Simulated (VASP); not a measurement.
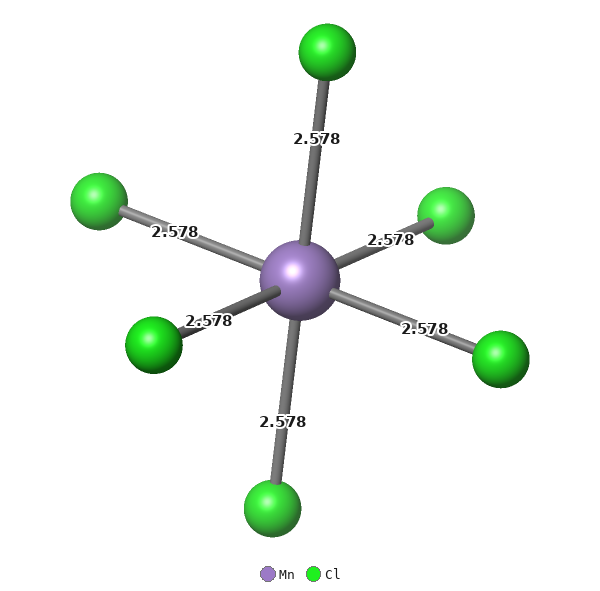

The surroundings of site Mn1 (at 0.000, 0.000, 0.000) in MnCl2 (R-3m), with bond lengths in Å.

Source of the atomic positions: an entry of the Crystallography Open Database, as set up for an electronic-structure calculation.

```
CELL_PARAMETERS angstrom
3.68600 0.00000 0.00000
-1.84300 3.19217 0.00000
0.00000 0.00000 17.47000
ATOMIC_POSITIONS crystal
Mn 0.00000 0.00000 0.00000
Cl 0.66667 0.33333 0.08333
Cl 0.00000 0.00000 0.25000
Mn 0.66667 0.33333 0.33333
Cl 0.33333 0.66667 0.41667
Cl 0.66667 0.33333 0.58333
Mn 0.33333 0.66667 0.66667
Cl 0.00000 0.00000 0.75000
Cl 0.33333 0.66667 0.91667
```

Bond valence s = exp((R0 − d)/b), R0 fitted to published crystal structures with b = 0.37 Å; R0 in Å: Mn2+–Cl 2.147.

Q: Calculate the bond-valence sum of Mn1 from the bonds drawn.

A: 6 × 0.312 = 1.87 v.u., against a formal valence of 2: underbonded (bonds long for this ion) by 0.13.

Q: And over the whole structure?

A:
| site | x, y, z | formal valence | bond-valence sum | difference |
| --- | --- | --- | --- | --- |
| Mn1 | 0.000, 0.000, 0.000 | +2 | 1.88 | -0.12 |
| Cl1 | 0.667, 0.333, 0.083 | −1 | 0.94 | -0.06 |

These sums include all anions within 5 Å. The global instability index (root mean square of the differences over all atoms) is 0.08 v.u.: little strain. The cell was not relaxed for this table, and a volume that is off by a few per cent shifts all sums together.

The PBE single point behind this (3 atoms in its input) took 9.4 min (wall time) on one MPI rank of Intel Xeon Platinum 8488C (Sapphire Rapids). Launch command: `mpirun -np 1 vasp_std > vasp.out`. The host was shared with other jobs, which can slow a run.
